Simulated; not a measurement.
```xyz
9
Lattice="4.3566 0.0000 0.0000 -2.1783 3.7729 0.0000 0.0000 0.0000 4.9237" Properties=species:S:1:pos:R:3 pbc="T T T"
Ti    1.5943    0.0000    1.6412
Ti   -0.7972    1.3807    3.2825
Ti    1.3811    2.3922    0.0000
O     2.8937    0.2898    0.3536
O     0.7155    3.4831    2.9289
O     0.9824    1.1220    3.6360
O    -1.1959    2.6509    4.5701
O     2.6587    2.3612    1.9948
O     0.4805    1.4118    1.2877
```

Space group P3₁21; a cell that goes back to a database of computed crystals (as listed there, or changed since), not necessarily the ambient phase; computed pressure about 30 GPa in this cell.

Computed with Kohn-Sham DFT of a periodic cell, PBE, built-in PAW.

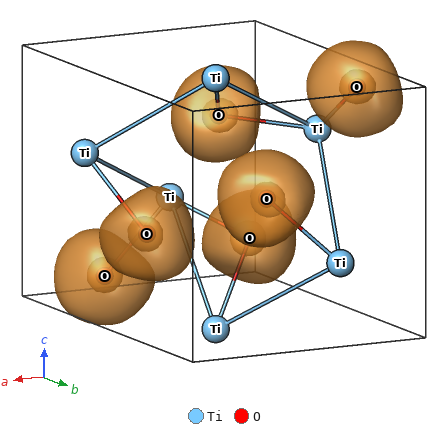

TiO2. Isosurface of the ELF at 0.65 (orange), seen at an oblique angle. Core shells and regions of very low density are left out. Sticks mark near contacts.

Core electrons are frozen (PAW), and the valence fields are smoothed inside the atomic spheres.

> Where are the electrons localised?

The ELF exceeds this value in six regions wrapped around O (the valence shell of each), counted in one cell of 9 atoms. Any copies at cell faces, edges or corners count once.

Values along some short contacts:
Ti–O (1.83 Å): the ELF peaks at about 0.80 in the valence shell of O, 0.6 Å from its nucleus, and is about 0.25 at the midpoint; no shared electron pair shows on this line. Ti–Ti (2.91 Å): the ELF is about 0.30 at the midpoint.

Timing: the PBE cell relaxation behind this (9 atoms in its input) took 27 s (wall time) on 4 threads of Intel Xeon 6975P-C (Granite Rapids), with a peak memory of 0.58 GiB. The command was `dft run input.yaml --threads 4 --pin off --max-ram 11264MiB --backend cpu --events-out ev --progress --plain --runs-dir out`. The host was shared, and the program was a development build.
